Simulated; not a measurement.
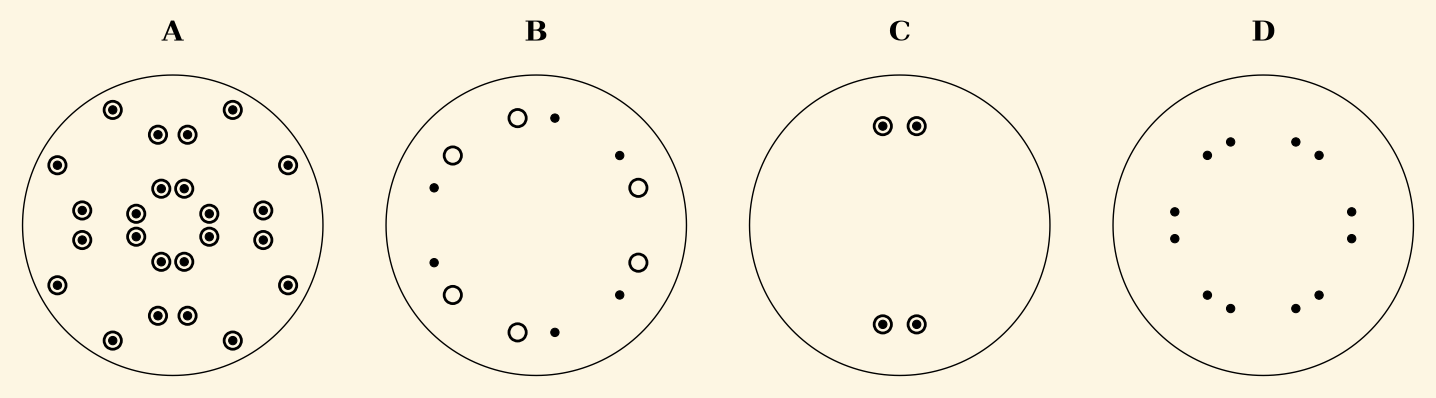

Stereographic projection: filled dots lie in the upper hemisphere, open rings in the lower. Each shows the poles of one general form. The c axis points at the viewer. Computed from the symmetry of the structures below (computed or model cells, partly hypothetical).

Match each stereogram to its crystal.
1. YIn3, Pm-3m (No. 221)
2. AgCl, Cmcm, No. 63
3. InP, P6₃mc (No. 186)
4. InCuO2, No. 166, R-3m, hexagonal axes

Answer. A is 1 (point group m-3m); B is 4 (point group -3m); C is 2 (point group mmm); D is 3 (point group 6mm).

Cost: 4 timed runs behind this (inputs of 4 atoms) needed 39 s to 6.8 min of wall time each, on one thread (processor not recorded). The program was a development build.
